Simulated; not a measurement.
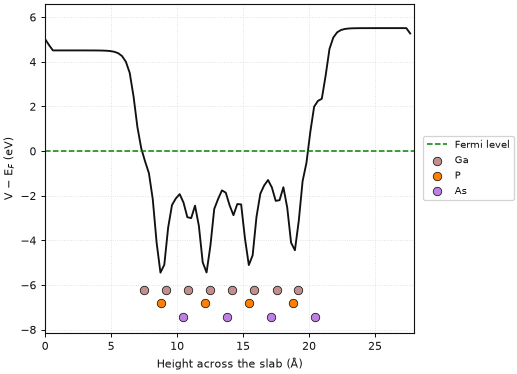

What does the plot show?

Plane-averaged electrostatic potential energy of an electron across the slab; circles at the bottom mark the heights of the atoms. System: a (101) slab cut from Ga$_{2}$AsP (R3m), unrelaxed, ended by As above and Ga below, 16 atoms in the cell. Level of theory: DFT PBEsol, scalar-relativistic, plane waves, PAW, no spin polarisation, 7×4×1 k mesh, 420 eV cutoff, Gaussian smearing of 0.05 eV.

The work function is 5.51 eV at the right face and 4.51 eV at the left. The vacuum level is 1.00 eV higher at the right than at the left, so the slab carries a dipole along its normal; the ramp in the vacuum, at or near the edge of the plot, is the dipole correction that keeps each side flat. The outermost atoms are 13.0 Å apart, which leaves 15.0 Å of vacuum in a cell 28.0 Å high.

The atoms aren't at rest in this cell (largest force 1.0 eV/Å), so the relaxed material can differ.

Run time: the PBEsol single point behind this (16 atoms in its input) needed 2.3 min of wall time on 2 threads of Arm Neoverse V2, with a peak memory of 1.7 GiB. The host was shared with other jobs. The program was a development build.
